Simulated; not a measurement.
Run report: MgO, single-point calculation

MgO (P6₃/mmc, 4 atoms in the cell), computed with DFT PBE, scalar-relativistic, plane waves, PAW, no spin polarisation.

The structure derives from a Materials Project entry. It belongs to a series of runs on one base structure; here: a random strain and shift of atoms, as far as a chosen symmetry allows. Figures and captions count atoms from 1; the log counts them from 0 in places.

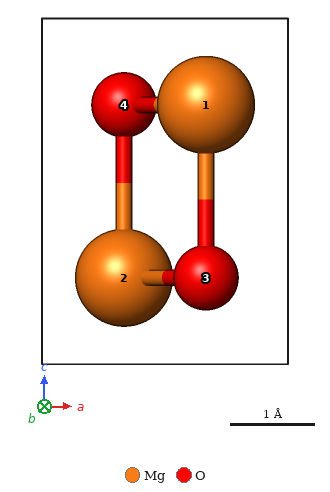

*The structure as given in the input (ball-and-stick view of the cell of the calculation, along the b axis; atoms are numbered from 1 in the order of the input).*

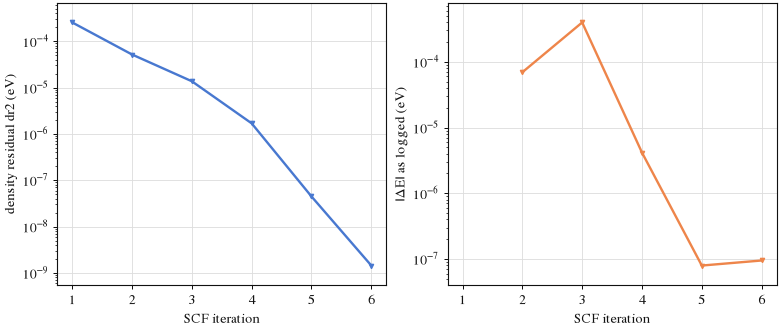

*Convergence of the self-consistent field: density residual dr2 and size of the energy change against the SCF iteration.*

The residual falls at every step.

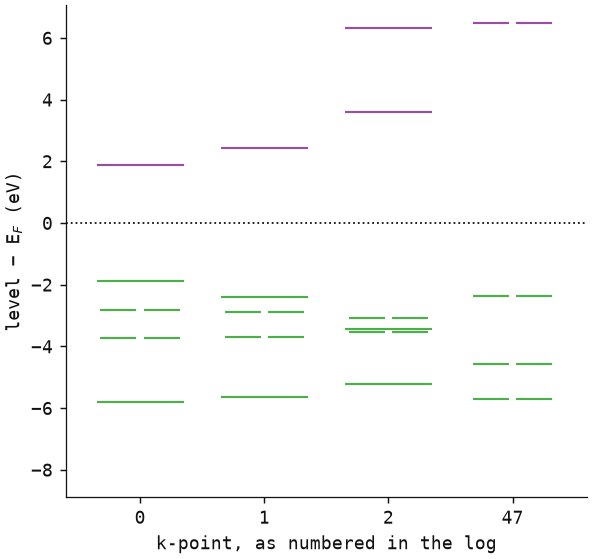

*Kohn–Sham levels near the Fermi level (dotted) at the few k-points that the log prints; levels within 0.02 eV of each other stand side by side.*

Among these points the highest filled and lowest empty levels are 3.79 eV apart, which is the gap on the mesh.

The input and output of the run follow.

### Input file
```yaml
crystal:
  lattice:
    - [3.3926640258, 0.0, 0.0]
    - [-1.6963320129, 2.9381332328, 0.0]
    - [0.0, 0.0, 4.1284060903]
  atoms:
    - { symbol: Mg, position: [0.66666667, 0.33333333, 0.75] }
    - { symbol: Mg, position: [0.33333333, 0.66666667, 0.25] }
    - { symbol: O, position: [0.66666667, 0.33333333, 0.25] }
    - { symbol: O, position: [0.33333333, 0.66666667, 0.75] }
basis:
  ecutwfc: 420
kpoints:
  mp_grid: { grid: [9, 9, 6] }
hamiltonian:
  xc: pbe
scf:
  occupations: { method: gaussian, width: 0.02 }
output:
  forces: true
  stress: true
  eigenvalues: true
```

### Output
```
Engine: dft, aarch64-unknown-linux-gnu
Pseudopotentials: kind: paw
Pseudopotential: Mg, paw, valence charge 10, recommended cutoff 420 eV (normal), Mg.paw
Pseudopotential: O, paw, valence charge 6, recommended cutoff 420 eV (normal), O.paw
Functional definition: PBE
  parameter kappa = 0.804
  parameter beta = 0.06672455060314922
  exchange = pbe_x(kappa = kappa, mu = beta*pi^2/3)
  correlation = pbe_c(beta = beta)
Crystal: 4 atoms, lattice volume = 41.152 Å³
Basis set: ecut = 420 eV, 805 PW (Γ), exchange–correlation on 48×48×60 points (8 copies of the dense FFT grid, shifted against one another)
Bands: 20, of which v1, the nominal top of the filled ones, is band 16 counted from 1 (15 counted from 0)
Symmetry: 24 space group operations
Space group: P63/mmc (ITA 194), of the structure as read, at distance tolerance 3.5e-5 Å
k-points: 48 of 486
Non-local potential: Mg, projectors of the file, l = 0: 3, l = 1: 2, l = 2: 1
Non-local potential: O, projectors of the file, l = 0: 2, l = 1: 2, l = 2: 1
PAW form: soft (Blöchl's): semilocal exchange-correlation on the pseudo side does not see the compensation charge
PAW one-centre angular grid: Mg, 110 points (default); XC on 64 Gauss nodes
PAW one-centre angular grid: O, 110 points (default); XC on 64 Gauss nodes
Initial density: superposition of atomic densities (neutral atoms: chi_scale 0, normalization atom), corrected by the library's trained network
Initial wavefunctions: pseudopotential atomic-orbital guess
Functional: x = pbe(κ = 0.804, μ = 0.2195149727645171), c = pbe(β = 0.06672455060314922)
SCF iter   1: F=—  HF=-4987.947466 eV  |F-HF|=—  |Δ(HF+E_count)|=         —  Δρ=1.28e-3  dr2=2.55e-4  ethr=1.77e-3  ⟨swp⟩=6.1  Hψ=4518  notcnv=0
preconditioner: auto → none  [insulator: Δε(μ)=3.780 eV  Ē_g=15.638 eV  σ=0.020 eV  W_gap=1.00  n_scr=8 (ndim 8)  ℏωp=23.2 eV  f_vac=0.044  D(μ)=0.00/eV (n_scr^D=0)  ε∞_Penn≈3.2]
SCF iter   2: F=—  HF=-4987.947397 eV  |F-HF|=—  |Δ(HF+E_count)|=   6.93e-5  Δρ=5.91e-4  dr2=5.18e-5  ethr=7.98e-7  ⟨swp⟩=2.2  Hψ=2355  notcnv=0
SCF iter   3: F=—  HF=-4987.947794 eV  |F-HF|=—  |Δ(HF+E_count)|=   3.97e-4  Δρ=2.48e-4  dr2=1.37e-5  ethr=1.62e-7  ⟨swp⟩=3.0  Hψ=1735  notcnv=0
SCF iter   4: F=—  HF=-4987.947798 eV  |F-HF|=—  |Δ(HF+E_count)|=   4.16e-6  Δρ=7.77e-5  dr2=1.69e-6  ethr=4.28e-8  ⟨swp⟩=2.0  Hψ=1344  notcnv=0
iter 5 did not close the SCF: its close was put off for the readings that it lacked (scf_convergence_deferred on its scf_iter line)
SCF iter   5: F=-4987.947798 eV  HF=-4987.947798 eV  |F-HF|=7.62e-8  |Δ(HF+E_count)|=   7.95e-8  Δρ=1.79e-5  dr2=4.46e-8  ethr=5.28e-9  ⟨swp⟩=2.0  Hψ=1273  notcnv=0
SCF iter   6: F=-4987.947798 eV  HF=-4987.947798 eV  |F-HF|=1.81e-9  |Δ(HF+E_count)|=   9.49e-8  Δρ=3.07e-6  dr2=1.44e-9  ethr=1.39e-10  ⟨swp⟩=2.0  Hψ=3251  notcnv=0
SCF 1 converged in 6 iterations: F = -4987.947798 eV  dr2 = 1.44e-9
  greatest PAW one-centre occupation: 1.000 electrons in one spin orbital (limit 2), on the Mg atom at site 1 (counted from 0), in its partial waves of l = 0
SCF converged after 6 iterations
Free energy (F): -4987.947798 eV
Harris-Foulkes:  -4987.947798 eV  (|F-HF|=1.81e-9)
Internal energy: -4987.947798 eV  (E = F + TS)
E sigma→0 (E₀):  -4987.947798 eV
Fermi energy:    8.872761 eV
--- Per-component energies (eV) ---
  E_band       = -620.589287
  E_kinetic    = 514.196102
  E_local      = -3564.726529  (includes V_loc(G=0)·N_el)
  E_nonlocal   = 286.210587
  E_hartree    = 1268.816663
  E_xc         = -211.061129
  E_vxc        = -270.458112  (∫ρ·V_xc dr)
  E_paw        = -899.623296  (= ΣΔE_a)
  E_vpaw       = -123.451801  (= ΣTr[D̂ρ^β])
  E_aug_tail   = 0.004983  (compensation charges beyond the density's cutoff)
  E_ewald      = -2381.765178
  E_smearing   = -0.000000  (= −TS)
  E_closure    = 0.000000  (closes the sum)
  Σ components = -4987.947798   (vs F -4987.947798, Δ=0.00e0)
--- Forces (eV/Å), atoms counted from 1 ---
  atom   1  Mg    -0.00000000     0.00000000     0.00000000
  atom   2  Mg    -0.00000000    -0.00000000     0.00000000
  atom   3  O      0.00000000     0.00000000     0.00000000
  atom   4  O     -0.00000000    -0.00000000     0.00000000
  max |Σ_I F_I| component: 3.73e-17 eV/Å
--- Stress (GPa, compression-positive) ---
       15.912650       0.000000       0.000000
        0.000000      15.912650       0.000000
        0.000000       0.000000      13.960180
  P = ⅓ Tr σ = 15.2618 GPa (152.618 kbar)
--- Band table (eV; the first three rows and the last of 48) ---
  k-point 0: bands = ["-65.0762", "-65.0596", "-31.8780", "-31.8435", "-31.8435", "-31.8103", "-31.8103", "-31.7815", "-10.2723", "-8.7268", "3.0731", "5.1286", "5.1286", "6.0519", "6.0519", "6.9785", "10.7671", "16.9785", "19.6350", "20.1127"]
  k-point 1: bands = ["-65.0751", "-65.0608", "-31.8723", "-31.8413", "-31.8413", "-31.8125", "-31.8125", "-31.7888", "-10.1678", "-8.8272", "3.2153", "5.1852", "5.1852", "5.9846", "5.9846", "6.4609", "11.3041", "16.4139", "20.0006", "20.0006"]
  k-point 2: bands = ["-65.0720", "-65.0638", "-31.8563", "-31.8352", "-31.8352", "-31.8185", "-31.8185", "-31.8081", "-9.8820", "-9.1055", "3.6606", "5.3434", "5.3434", "5.4289", "5.8046", "5.8046", "12.4551", "15.1989", "20.0164", "20.0164"]
  k-point 47: bands = ["-65.0666", "-65.0666", "-31.8867", "-31.8867", "-31.8394", "-31.8394", "-31.7915", "-31.7915", "-9.0736", "-9.0736", "3.1704", "3.1704", "4.2870", "4.2870", "6.5125", "6.5125", "15.3455", "15.3455", "18.4267", "18.4267"]
```

### Key numbers

```csv
quantity,value
outcome,converged
space group (tolerance 0.01 Å),P6₃/mmc (194)
electrons treated,32
free energy,−4987.9478 eV
Fermi energy,8.873 eV
gap on the k-point mesh,3.79 eV
pressure,15.26 GPa
largest force (length of the vector),under 0.001 eV/Å
hardware,"1 thread of an Arm (aarch64) CPU, shared host"
wall time,2.1 s
peak memory,0.3 GiB
```

### Notes

The cell is under a pressure of 15.3 GPa at this level, so it is not at its volume of zero pressure.
